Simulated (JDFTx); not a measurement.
# Geometry relaxation, with input and output: Ru (part 2 of 2)

Continued. System: Ru (P6₃/mmc, 2 atoms in the cell). Method: Kohn-Sham DFT of a periodic cell, PBE with D3, PseudoDojo-SR-PBE-0.5-standard, no spin polarisation (JDFTx 1.7.0 (patched build)); cutoff 1142.88 eV, 11×11×6 k-mesh, fermi-dirac of 0.05 eV. The structure derives from an entry of the Crystallography Open Database.

## Output, continued
```
-------- Electronic minimization -----------
Will mix electronic density at each iteration.
	FillingsUpdate:  mu: +0.870485975  nElectrons: 32.000000
	FillingsUpdate:  mu: +0.878061804  nElectrons: 32.000000
SCF: Cycle:  0   F: -190.557773648701641   dF: -4.965e-05   |Residual|: 1.191e-03   |deigs|: 3.878e-05
	FillingsUpdate:  mu: +0.877915007  nElectrons: 32.000000
SCF: Cycle:  1   F: -190.557774711160050   dF: -1.062e-06   |Residual|: 3.470e-04   |deigs|: 1.834e-04
	FillingsUpdate:  mu: +0.877891267  nElectrons: 32.000000
SCF: Cycle:  2   F: -190.557774774358705   dF: -6.320e-08   |Residual|: 9.823e-05   |deigs|: 3.387e-05
	FillingsUpdate:  mu: +0.877908517  nElectrons: 32.000000
SCF: Cycle:  3   F: -190.557774783088036   dF: -8.729e-09   |Residual|: 2.929e-05   |deigs|: 2.028e-05
	FillingsUpdate:  mu: +0.877906870  nElectrons: 32.000000
SCF: Cycle:  4   F: -190.557774784226154   dF: -1.138e-09   |Residual|: 6.668e-06   |deigs|: 8.263e-06
	FillingsUpdate:  mu: +0.877906133  nElectrons: 32.000000
SCF: Cycle:  5   F: -190.557774784397111   dF: -1.710e-10   |Residual|: 5.685e-06   |deigs|: 1.164e-05
	FillingsUpdate:  mu: +0.877906990  nElectrons: 32.000000
SCF: Cycle:  6   F: -190.557774784462708   dF: -6.560e-11   |Residual|: 1.063e-06   |deigs|: 1.286e-05
SCF: Converged (|Delta E|<1.000000e-09 for 2 iters).

Setting wave functions to eigenvectors of Hamiltonian

Computing DFT-D3 correction:
# coordination-number Ru 10.984 10.984
# diagonal-C6 Ru 239.01 239.01
EvdW_6 =   -0.016604
EvdW_8 =   -0.024634
# Lattice vectors:
R =
[      5.09917     -2.54959            0  ]
[            0      4.41601            0  ]
[            0            0      8.06673  ]
unit cell volume = 181.646

# Strain tensor in Cartesian coordinates:
[  -0.00274778            0            0  ]
[            0  -0.00274778            0  ]
[            0            0  -0.00307643  ]

# Stress tensor in Cartesian coordinates [Eh/a0^3]:
[  1.44506e-06            0            0  ]
[            0  1.44506e-06            0  ]
[            0            0  5.98691e-07  ]

# Ionic positions in lattice coordinates:
ion Ru   0.666666666666667   0.333333333333333   0.750000000000000 1
ion Ru   0.333333333333333   0.666666666666667   0.250000000000000 1

# Forces in Cartesian coordinates:
force Ru  -0.000000000000000  -0.000000000000000  -0.000000000000000 1
force Ru   0.000000000000000  -0.000000000000000  -0.000000000000000 1

# Energy components:
   Eewald =     -164.4616532607081183
       EH =       28.1778309193640055
     Eloc =     -112.5554187901005889
      Enl =       15.5933032668025700
     EvdW =       -0.0412375576378909
      Exc =      -34.1603396123444867
 Exc_core =       11.6458407648795106
       KE =       65.2445099099029022
-------------------------------------
     Etot =     -190.5571643598420906
       TS =        0.0006104246206251
-------------------------------------
        F =     -190.5577747844627083

LatticeMinimize: Iter:   2  F: -190.557774784462708  |grad|_K:  6.811e-05  alpha:  1.000e+00  linmin: -9.270e-01

#--- Lowdin population analysis ---
# oxidation-state Ru +0.091 +0.091

Computing DFT-D3 correction:
# coordination-number Ru 10.985 10.985
# diagonal-C6 Ru 239.01 239.01
EvdW_6 =   -0.016605
EvdW_8 =   -0.024637

-------- Electronic minimization -----------
Will mix electronic density at each iteration.
	FillingsUpdate:  mu: +0.877906990  nElectrons: 32.000000
	FillingsUpdate:  mu: +0.878013229  nElectrons: 32.000000
SCF: Cycle:  0   F: -190.557774794368328   dF: -8.640e-09   |Residual|: 6.132e-06   |deigs|: 9.659e-06
	FillingsUpdate:  mu: +0.878013062  nElectrons: 32.000000
SCF: Cycle:  1   F: -190.557774796603013   dF: -2.235e-09   |Residual|: 1.395e-05   |deigs|: 6.900e-06
	FillingsUpdate:  mu: +0.878013201  nElectrons: 32.000000
SCF: Cycle:  2   F: -190.557774796613813   dF: -1.080e-11   |Residual|: 1.683e-05   |deigs|: 7.804e-06
	FillingsUpdate:  mu: +0.878012375  nElectrons: 32.000000
SCF: Cycle:  3   F: -190.557774796708486   dF: -9.467e-11   |Residual|: 1.301e-05   |deigs|: 5.969e-05
SCF: Converged (|Delta E|<1.000000e-09 for 2 iters).

Setting wave functions to eigenvectors of Hamiltonian

Computing DFT-D3 correction:
# coordination-number Ru 10.985 10.985
# diagonal-C6 Ru 239.01 239.01
EvdW_6 =   -0.016605
EvdW_8 =   -0.024637
# Lattice vectors:
R =
[      5.09896     -2.54948            0  ]
[            0      4.41583            0  ]
[            0            0       8.0666  ]
unit cell volume = 181.629

# Strain tensor in Cartesian coordinates:
[  -0.00278836            0            0  ]
[            0  -0.00278836            0  ]
[            0            0  -0.00309191  ]

# Stress tensor in Cartesian coordinates [Eh/a0^3]:
[ -9.72878e-08            0            0  ]
[            0 -9.72878e-08            0  ]
[            0            0 -6.44979e-07  ]

# Ionic positions in lattice coordinates:
ion Ru   0.666666666666667   0.333333333333333   0.750000000000000 1
ion Ru   0.333333333333333   0.666666666666667   0.250000000000000 1

# Forces in Cartesian coordinates:
force Ru   0.000000000000000   0.000000000000000  -0.000000000000000 1
force Ru   0.000000000000000  -0.000000000000000   0.000000000000000 1

# Energy components:
   Eewald =     -164.4670019251052224
       EH =       28.1754276656673746
     Eloc =     -112.5477810120753901
      Enl =       15.5933266760459741
     EvdW =       -0.0412423144682262
      Exc =      -34.1604438774328329
 Exc_core =       11.6458407666571713
       KE =       65.2447095653262465
-------------------------------------
     Etot =     -190.5571644553849353
       TS =        0.0006103413235445
-------------------------------------
        F =     -190.5577747967084861

LatticeMinimize: Iter:   3  F: -190.557774796708486  |grad|_K:  2.109e-05  alpha:  1.000e+00  linmin:  4.562e-01

#--- Lowdin population analysis ---
# oxidation-state Ru +0.091 +0.091

Computing DFT-D3 correction:
# coordination-number Ru 10.985 10.985
# diagonal-C6 Ru 239.01 239.01
EvdW_6 =   -0.016605
EvdW_8 =   -0.024637

-------- Electronic minimization -----------
Will mix electronic density at each iteration.
	FillingsUpdate:  mu: +0.878012375  nElectrons: 32.000000
	FillingsUpdate:  mu: +0.877988773  nElectrons: 32.000000
SCF: Cycle:  0   F: -190.557774796408125   dF: -2.081e-10   |Residual|: 6.808e-06   |deigs|: 4.973e-05
	FillingsUpdate:  mu: +0.877989752  nElectrons: 32.000000
SCF: Cycle:  1   F: -190.557774796842210   dF: -4.341e-10   |Residual|: 1.118e-05   |deigs|: 3.340e-05
SCF: Converged (|Delta E|<1.000000e-09 for 2 iters).

Setting wave functions to eigenvectors of Hamiltonian

Computing DFT-D3 correction:
# coordination-number Ru 10.985 10.985
# diagonal-C6 Ru 239.01 239.01
EvdW_6 =   -0.016605
EvdW_8 =   -0.024637
# Lattice vectors:
R =
[      5.09897     -2.54949            0  ]
[            0      4.41584            0  ]
[            0            0      8.06672  ]
unit cell volume = 181.632

# Strain tensor in Cartesian coordinates:
[  -0.00278657            0            0  ]
[            0  -0.00278657            0  ]
[            0            0  -0.00307756  ]

# Stress tensor in Cartesian coordinates [Eh/a0^3]:
[  7.69111e-07            0            0  ]
[            0  7.69111e-07            0  ]
[            0            0  4.27653e-07  ]

# Ionic positions in lattice coordinates:
ion Ru   0.666666666666667   0.333333333333333   0.750000000000000 1
ion Ru   0.333333333333333   0.666666666666667   0.250000000000000 1

# Forces in Cartesian coordinates:
force Ru  -0.000000000000000   0.000000000000000   0.000000000000000 1
force Ru  -0.000000000000000   0.000000000000000   0.000000000000000 1

# Energy components:
   Eewald =     -164.4660350430472704
       EH =       28.1760170028929657
     Eloc =     -112.5495044892523708
      Enl =       15.5933500384257950
     EvdW =       -0.0412414126343158
      Exc =      -34.1604562264394431
 Exc_core =       11.6458407662974981
       KE =       65.2448649223421313
-------------------------------------
     Etot =     -190.5571644414150114
       TS =        0.0006103554272040
-------------------------------------
        F =     -190.5577747968422102

LatticeMinimize: Iter:   4  F: -190.557774796842210  |grad|_K:  3.738e-05  alpha:  1.000e+00  linmin:  5.216e-01
LatticeMinimize: Converged (|Delta F|<1.000000e-06 for 2 iters).

#--- Lowdin population analysis ---
# oxidation-state Ru +0.091 +0.091

Dumping 'run.eigStats' ...
	eMin: -1.808518 at state 0 ( [ +0.000000 +0.000000 +0.000000 ] spin 0 )
	HOMO: +0.877279 at state 12 ( [ +0.000000 +0.272727 +0.000000 ] spin 0 )
	mu  : +0.877990
	LUMO: +0.878664 at state 49 ( [ +0.181818 +0.272727 +0.166667 ] spin 0 )
	eMax: +1.559749 at state 24 ( [ +0.090909 +0.090909 +0.000000 ] spin 0 )
	HOMO-LUMO gap: +0.001386
	Optical gap  : +0.003445 at state 18 ( [ +0.000000 +0.363636 +0.333333 ] spin 0 )
Done!
```

## Trajectory as extended XYZ (Å, eV, eV/Å), 5 frames, from step=0 to step=4
```
2
Lattice="2.7058 0.0000 0.0000 -1.3529 2.3433 0.0000 0.0000 0.0000 4.2819" Properties=species:S:1:pos:R:3:forces:R:3 step=0 energy=-5185.33910
Ru    1.3529    0.7811    3.2114    0.0000   0.0000   0.0000
Ru    0.0000    1.5622    1.0705    0.0000   0.0000   0.0000
2
Lattice="2.7044 0.0000 0.0000 -1.3522 2.3420 0.0000 0.0000 0.0000 4.2794" Properties=species:S:1:pos:R:3:forces:R:3 step=1 energy=-5185.33982
Ru    1.3522    0.7807    3.2095    0.0000   0.0000   0.0000
Ru    0.0000    1.5614    1.0698    0.0000   0.0000   0.0000
2
Lattice="2.6984 0.0000 0.0000 -1.3492 2.3369 0.0000 0.0000 0.0000 4.2687" Properties=species:S:1:pos:R:3:forces:R:3 step=2 energy=-5185.34121
Ru    1.3492    0.7790    3.2015    0.0000   0.0000   0.0000
Ru    0.0000    1.5579    1.0672    0.0000   0.0000   0.0000
2
Lattice="2.6983 0.0000 0.0000 -1.3491 2.3368 0.0000 0.0000 0.0000 4.2687" Properties=species:S:1:pos:R:3:forces:R:3 step=3 energy=-5185.34121
Ru    1.3491    0.7789    3.2015    0.0000   0.0000   0.0000
Ru    0.0000    1.5578    1.0672    0.0000   0.0000   0.0000
2
Lattice="2.6983 0.0000 0.0000 -1.3491 2.3368 0.0000 0.0000 0.0000 4.2687" Properties=species:S:1:pos:R:3:forces:R:3 step=4 energy=-5185.34121
Ru    1.3491    0.7789    3.2015    0.0000   0.0000   0.0000
Ru    0.0000    1.5578    1.0672    0.0000   0.0000   0.0000
```

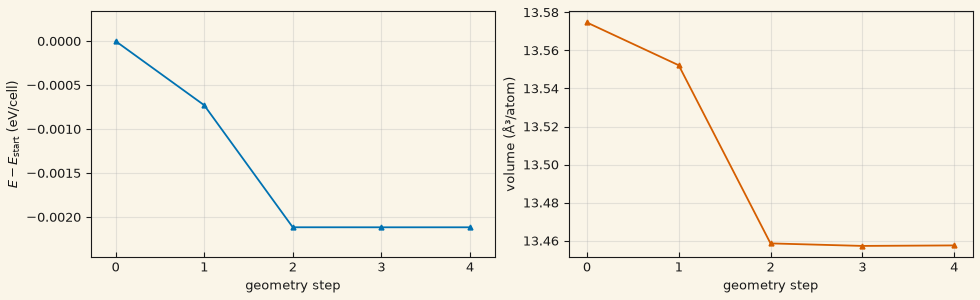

Figure 1. Progress of the relaxation, step by step (steps are counted from 0). Over 4 geometry steps the energy falls by 2.1 meV per cell of the calculation. All forces vanish by symmetry, so only the cell relaxes. The atoms keep their places relative to the cell (all moves are under 0.005 Å). The volume changes by −0.9 %, with a = b 2.706 → 2.698 Å (−0.3 %), c 4.282 → 4.269 Å (−0.3 %). Among the contacts that change: Ru1–Ru2 2.650 → 2.642 Å, Ru1–Ru1 2.706 → 2.698 Å. The space group stays P6_3/mmc (No. 194). (Atoms are counted from 1 in the order of the input.)

This output came from the following input.

## The input
```
include Ru.lattice
coords-type Lattice
include Ru.ionpos

ion-species pseudo/Ru.upf
elec-cutoff 42 336
elec-ex-corr gga-PBE
van-der-waals D3
kpoint-folding 11 11 6
elec-smearing Fermi 0.0018374661
elec-n-bands 23
electronic-SCF nIterations 100 energyDiffThreshold 1e-09
electronic-minimize nIterations 30 energyDiffThreshold 1e-7
forces-output-coords Cartesian
lattice-minimize nIterations 40 energyDiffThreshold 1e-6

dump-name run.$VAR
dump End Ecomponents EigStats BandEigs Kpoints Forces Stress ElecDensity Dtot KEdensity
```

## File Ru.lattice
```
lattice \
    5.1132209480    -2.5566104740     0.0000000000 \
    0.0000000000     4.4281792362     0.0000000000 \
    0.0000000000     0.0000000000     8.0916182930
```

## File Ru.ionpos
```
ion Ru     0.6666666667     0.3333333333     0.7500000000 1
ion Ru     0.3333333333     0.6666666667     0.2500000000 1
```

Run as:
```bash
jdftx -c 1 -i Ru.in -o Ru.out
```

## Results in brief

| quantity | value |
| --- | --- |
| outcome | converged |
| space group (tolerance 0.01 Å) | P6₃/mmc (194) |
| electrons treated | 32 |
| free energy | −5185.3412 eV |
| Fermi energy | 23.891 eV |
| gap on the k-point mesh | none (metallic) |
| pressure | −0.02 GPa |
| final volume | 26.92 Å³ |
| largest force (length of the vector) at the end | under 0.001 eV/Å |
| final cell | a = 2.698 Å, b = 2.698 Å, c = 4.269 Å, α = 90.00°, β = 90.00°, γ = 120.00° |
| hardware | 1 thread of Intel Xeon (Granite Rapids), 32 GiB of memory available, shared host |
